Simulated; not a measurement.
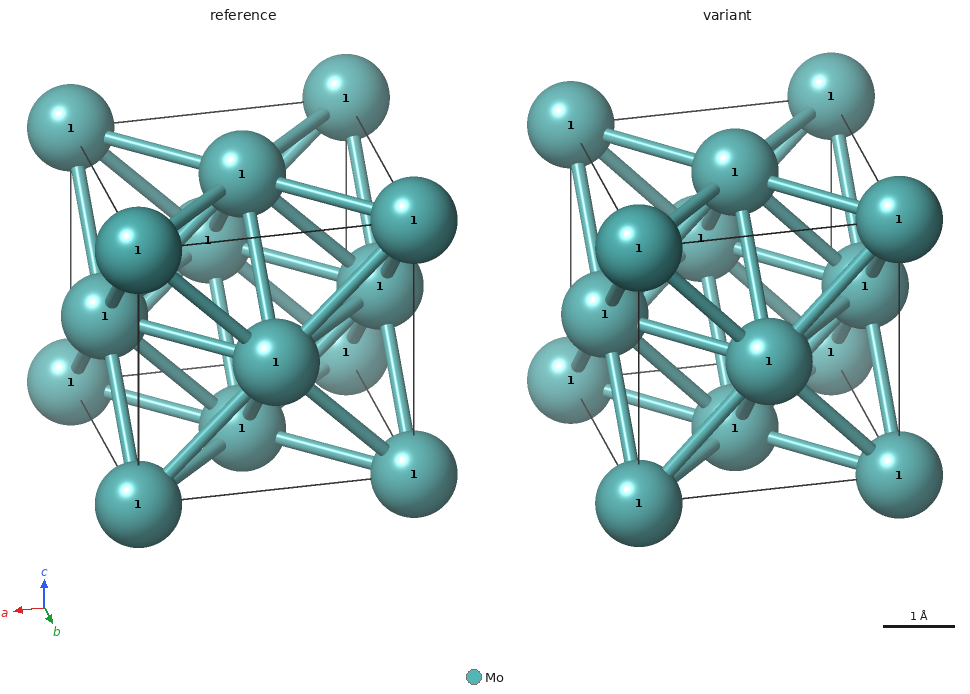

Left: a symmetric starting cell of Mo. Right: the same structure after one change, at the same scale. A ball-and-stick model of the conventional cell (4 times the calculation's cell), seen from a free direction. Lengths and directions refer to the drawn axes.

These are results of an electronic-structure code, DFT PBEsol, scalar-relativistic, plane waves, PAW, not measurements. Set-up: plane-wave cutoff 420 eV; k-point mesh 16 × 16 × 16; occupations gaussian; smearing width 0.1 eV; no spin polarisation.

What distinguishes the right structure from the left one?

The cell is strained by −5.5 % along a and +0.5 % across it (volume −4.4 %), the atoms keeping their fractional coordinates. No relaxation follows. The starting cell wasn't computed here and needn't be at equilibrium, so the pressure needn't be due to the change alone.

How do the computed properties respond?

Among the bonded contacts that change: Mo–Mo 2.850 → 2.781 to 2.865 Å. The space group (tolerance 0.01 Å) goes from Fm-3m (No. 225) to I4/mmm (No. 139). The pressure is −1.7 GPa (not all of it need come from the change, since the unchanged cell can be under pressure at this level too). The principal stresses (compression positive) are −10.5 GPa along a and 2.7 GPa across it. All forces vanish by symmetry.

Run time: the PBEsol single point behind this took 3.9 s (wall time) on one thread (processor not recorded). The command was `dft run input.yaml --threads 1 --pin off --max-ram 1331MiB --backend cpu --events-out ev --progress --plain --runs-dir out`. The program was a development build.
